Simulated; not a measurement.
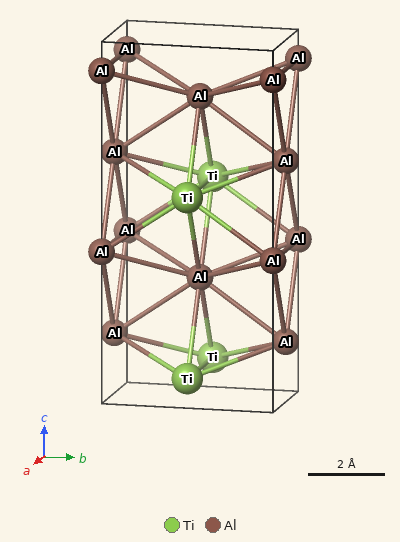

Fig. 1: The structure as given in the input (ball-and-stick view of the cell of the calculation, seen slightly off an axis). An atom can appear more than once, as a periodic image. Near neighbours in the periodic cell (some may lie outside the picture): Ti has 10 Al at 2.81 to 2.84 Å and 2 Ti at 2.78 Å; Al has 8 Al at 2.78 to 2.85 Å and 4 Ti at 2.81 to 2.84 Å; Al has 10 Al at 2.78 to 2.85 Å and 2 Ti at 2.82 Å.

**Single-point calculation of TiAl3**

- system: TiAl3 (8 atoms in the cell)
- method: DFT PBEsol, scalar-relativistic, plane waves, PAW, no spin polarisation

The structure derives from a Materials Project entry. It belongs to a series of runs on one base structure; here: the relaxed cell repeated 2 times.

## Input file
```yaml
crystal:
  lattice:
    - [2.7813912067, 0.0, 0.0]
    - [0.0, 4.6710700316, 0.0]
    - [0.0, 0.0, 9.7868060773]
  atoms:
    - { symbol: Ti, position: [0.0, 0.5, 0.0815841035] }
    - { symbol: Ti, position: [0.0, 0.5, 0.5815841035] }
    - { symbol: Al, position: [0.5, 0.5, 0.3320232623] }
    - { symbol: Al, position: [0.5, 0.5, 0.8320232623] }
    - { symbol: Al, position: [0.5, 0.0, 0.1665550908] }
    - { symbol: Al, position: [0.5, 0.0, 0.6665550908] }
    - { symbol: Al, position: [0.0, 0.0, 0.4198370434] }
    - { symbol: Al, position: [0.0, 0.0, 0.9198370434] }
basis:
  ecutwfc: 420
kpoints:
  mp_grid: { grid: [12, 8, 4] }
hamiltonian:
  xc: pbesol
scf:
  occupations: { method: gaussian, width: 0.15 }
output:
  forces: true
  stress: true
  eigenvalues: true
  write_density: true
  write_potential: true
  elf: true
  volumetric_format: npy
```

Hardware: 2 threads of AMD EPYC (Zen 3), 32 GiB of memory available, shared host.

Run as:
```bash
dft run input.yaml --threads 2 --pin off --max-ram 5120MiB --backend cpu --events-out ev --progress --plain --runs-dir out
```

## Output
```
Engine: dft, x86_64-unknown-linux-gnu
Pseudopotentials: kind: paw
Pseudopotential: Ti, paw, valence charge 12, recommended cutoff 420 eV (normal), Ti.paw
Pseudopotential: Al, paw, valence charge 3, recommended cutoff 420 eV (normal), Al.paw
Functional definition: PBEsol
  exchange = pbesol_x
  correlation = pbesol_c
Crystal: 8 atoms, lattice volume = 127.151 Å³
Basis set: ecut = 420 eV, 2479 PW (Γ), exchange–correlation on 40×64×144 points (8 copies of the dense FFT grid, shifted against one another)
Bands: 29, of which v1, the nominal top of the filled ones, is band 21 counted from 1 (20 counted from 0)
Symmetry: 8 space group operations
Space group: Pmm2 (ITA 25), of the structure as read, at distance tolerance 5.0e-5 Å
k-points: 105 of 384 (time reversal used)
Non-local potential: Ti, projectors of the file, l = 0: 3, l = 1: 2, l = 2: 3, l = 3: 1
Non-local potential: Al, projectors of the file, l = 0: 2, l = 1: 2, l = 2: 1
PAW form: soft (Blöchl's): semilocal exchange-correlation on the pseudo side does not see the compensation charge
PAW frozen core: Ti, regenerated for the run's functional, and the local potential with it (the file was generated under x = pbe(κ = 0.804, μ = 0.2195149727645171), c = pbe(β = 0.06672455060314922))
PAW frozen core: Al, regenerated for the run's functional, and the local potential with it (the file was generated under x = pbe(κ = 0.804, μ = 0.2195149727645171), c = pbe(β = 0.06672455060314922))
PAW one-centre angular grid: Ti, 590 points (default); XC on 64 Gauss nodes
PAW one-centre angular grid: Al, 110 points (default); XC on 64 Gauss nodes
Initial density: superposition of atomic densities (neutral atoms: chi_scale 0, normalization atom), corrected by the library's trained network
Initial wavefunctions: pseudopotential atomic-orbital guess
Functional: x = pbesol(κ = 0.804, μ = 0.12345679012345678), c = pbesol(β = 0.046)
SCF iter   1: F=—  HF=-8097.069400 eV  |F-HF|=—  |Δ(HF+E_count)|=         —  Δρ=4.15e-3  dr2=2.80e-2  ethr=1.77e-3  ⟨swp⟩=6.1  Hψ=14731  notcnv=0
preconditioner: auto → Kerker (q_TF=auto, 2.268 Å⁻¹)  [metal: Δε(μ)=0.017 eV  Ē_g=5.206 eV  σ=0.150 eV  W_gap=0.06  n_scr=18 (ndim 8)  ℏωp=16.8 eV  f_vac=0.000  D(μ)=5.45/eV (n_scr^D=50)]
SCF iter   2: F=—  HF=-8097.064690 eV  |F-HF|=—  |Δ(HF+E_count)|=   4.71e-3  Δρ=2.06e-3  dr2=8.14e-3  ethr=6.68e-5  ⟨swp⟩=1.0  Hψ=3886  notcnv=0
SCF iter   3: F=—  HF=-8097.062818 eV  |F-HF|=—  |Δ(HF+E_count)|=   1.87e-3  Δρ=3.35e-4  dr2=2.62e-4  ethr=1.94e-5  ⟨swp⟩=2.0  Hψ=3891  notcnv=0
SCF iter   4: F=—  HF=-8097.062755 eV  |F-HF|=—  |Δ(HF+E_count)|=   6.24e-5  Δρ=4.84e-5  dr2=3.03e-6  ethr=6.23e-7  ⟨swp⟩=2.0  Hψ=4054  notcnv=0
SCF iter   5: F=—  HF=-8097.062749 eV  |F-HF|=—  |Δ(HF+E_count)|=   5.92e-6  Δρ=1.30e-5  dr2=1.98e-7  ethr=7.20e-9  ⟨swp⟩=2.1  Hψ=4501  notcnv=0
SCF iter   6: F=-8097.062749 eV  HF=-8097.062749 eV  |F-HF|=8.20e-9  |Δ(HF+E_count)|=   6.20e-8  Δρ=3.40e-6  dr2=1.19e-8  ethr=2.38e-10  ⟨swp⟩=11.2  Hψ=17866  notcnv=0
SCF 1 converged in 6 iterations: F = -8097.062749 eV  dr2 = 1.19e-8
  greatest PAW one-centre occupation: 0.999 electrons in one spin orbital (limit 2), on the Ti atom at site 1 (counted from 0), in its partial waves of l = 0
```

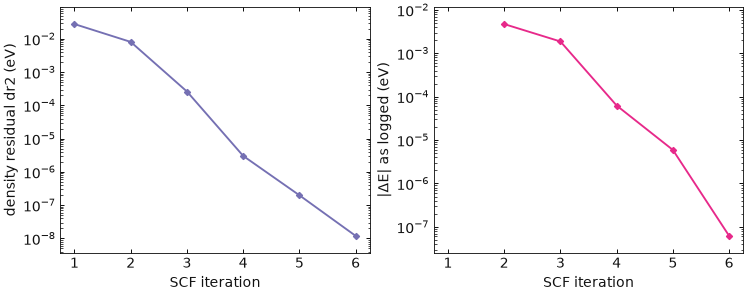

Fig. 2: Convergence of the self-consistent field: density residual dr2 and size of the energy change against the SCF iteration. The residual falls at every step.

```
SCF converged after 6 iterations
Free energy (F): -8097.062749 eV
Harris-Foulkes:  -8097.062749 eV  (|F-HF|=8.20e-9)
Internal energy: -8097.001406 eV  (E = F + TS)
E sigma→0 (E₀):  -8097.032078 eV
Entropy (-TS):   -0.061343 eV (-7.668 meV/atom)
Fermi energy:    9.548332 eV
--- Per-component energies (eV) ---
  E_band       = -303.547734
  E_kinetic    = 687.549032
  E_local      = -2577.269766  (includes V_loc(G=0)·N_el)
  E_nonlocal   = 83.116958
  E_hartree    = 1144.484282
  E_xc         = -432.319075
  E_vxc        = -421.187046  (∫ρ·V_xc dr)
  E_paw        = -4774.992071  (= ΣΔE_a)
  E_vpaw       = -364.725481  (= ΣTr[D̂ρ^β])
  E_aug_tail   = 0.000220  (compensation charges beyond the density's cutoff)
  E_ewald      = -2227.964589
  E_core_change = 0.393603  (= ΣΔE_core)
  E_smearing   = -0.061343  (= −TS)
  E_closure    = -0.000000  (closes the sum)
  Σ components = -8097.062749   (vs F -8097.062749, Δ=0.00e0)
--- Forces (eV/Å), atoms counted from 1 ---
  atom   1  Ti     0.00000000    -0.00000000    -0.01299896
  atom   2  Ti     0.00000000    -0.00000000    -0.01299896
  atom   3  Al     0.00000000     0.00000000     0.01075420
  atom   4  Al     0.00000000     0.00000000     0.01075420
  atom   5  Al    -0.00000000    -0.00000000    -0.00438887
  atom   6  Al     0.00000000    -0.00000000    -0.00438887
  atom   7  Al     0.00000000     0.00000000     0.00661417
  atom   8  Al     0.00000000     0.00000000     0.00661417
  max |Σ_I F_I| component: 3.89e-5 eV/Å
--- Stress (GPa, compression-positive) ---
        0.044455       0.000000      -0.000000
        0.000000      -0.065423       0.000000
       -0.000000       0.000000       0.108923
  P = ⅓ Tr σ = 0.0293 GPa (0.293 kbar)
--- Band table (eV; the first three rows and the last of 105) ---
  k-point 0: bands = ["-46.6259", "-46.6258", "-23.0693", "-23.0672", "-23.0671", "-23.0667", "-22.6524", "-22.6524", "-0.7049", "0.4271", "1.4121", "4.3430", "5.6177", "5.9670", "6.0473", "6.8377", "7.2141", "7.3625", "8.4122", "8.6864", "9.1074", "9.2054", "11.8449", "11.9753", "12.0679", "12.1397", "12.1513", "12.1994", "12.2814"]
  k-point 1: bands = ["-46.6259", "-46.6258", "-23.0689", "-23.0672", "-23.0671", "-23.0671", "-22.6524", "-22.6524", "-0.6095", "0.0980", "1.9041", "3.7759", "5.7704", "5.9780", "6.0348", "6.6235", "7.4041", "8.0030", "8.4524", "8.6462", "9.0390", "9.0797", "11.7033", "11.8922", "11.9884", "12.0196", "12.0538", "12.1414", "12.1496"]
  k-point 2: bands = ["-46.6259", "-46.6259", "-23.0680", "-23.0680", "-23.0672", "-23.0672", "-22.6524", "-22.6524", "-0.3300", "-0.3300", "2.8038", "2.8038", "6.0056", "6.0056", "6.1103", "6.1103", "8.2795", "8.2795", "8.5493", "8.5493", "8.8272", "8.8272", "11.4196", "11.4196", "12.0206", "12.0206", "12.0245", "12.0245", "12.1455"]
  k-point 104: bands = ["-46.5567", "-46.5567", "-23.1894", "-23.1894", "-23.0041", "-23.0041", "-23.0003", "-23.0003", "4.8660", "4.8660", "5.6391", "5.6391", "6.0764", "6.0764", "6.2450", "6.2450", "7.5971", "7.5971", "8.0487", "8.0487", "8.3583", "8.3583", "10.2259", "10.2259", "11.0361", "11.0361", "11.4482", "11.4482", "11.8352"]
```

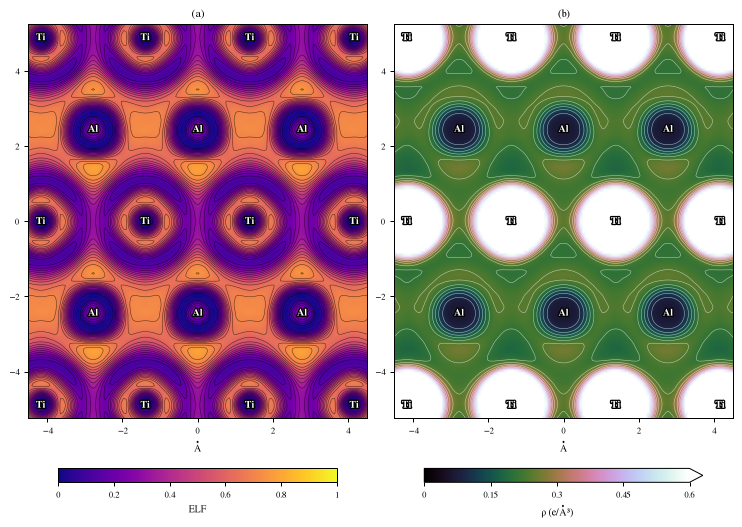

Fig. 3: (a) ELF; (b) valence charge density (pseudo) on the (010) plane of the calculation cell. Al–Al (2.78 Å): the density is about 0.23 e/Å³ at the midpoint; the ELF peaks at about 0.75 between the atoms (localised, shared-pair bonding). Ti–Ti (2.78 Å): the density is about 0.25 e/Å³ at the midpoint; the ELF is about 0.30 at the midpoint (no localised pair between them). Ti–Al (2.81 Å): the density is about 0.22 e/Å³ at the midpoint; the ELF is about 0.40 at the midpoint, which marks metallic bonding. Away from the nuclei the density in this plane falls to 0.18 e/Å³ at its lowest. The strong features right at Ti lie inside the PAW spheres (semicore, d or f shells) and say nothing about bonding. The plotted fields are those of the smooth pseudo-waves, so they aren't physical inside the PAW spheres.

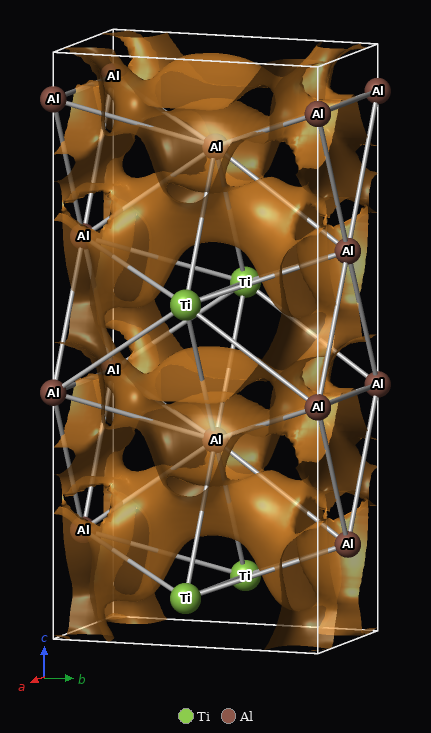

Fig. 4: Isosurface of the electron localisation function at 0.55 (orange), seen slightly off an axis. Core shells and regions of very low density are left out. Sticks mark near contacts. The outline is the calculation cell. The ELF exceeds this value in one network that runs through the whole crystal, counted in one cell of 8 atoms.  Values along some short contacts: Al–Al (2.78 Å): the ELF peaks at about 0.75 between the atoms (a covalent bond). Ti–Ti (2.78 Å): the ELF is about 0.30 at the midpoint; no shared electron pair.

## Summary

```csv
quantity,value
outcome,converged
space group (tolerance 0.01 Å),Pmm2 (25)
electrons treated,42
free energy,−8097.0627 eV
Fermi energy,9.548 eV
gap on the k-point mesh,none (metallic)
pressure,0.03 GPa
largest force (length of the vector),0.013 eV/Å
wall time,13 s (CPU time 26 s)
peak memory,0.59 GiB
```
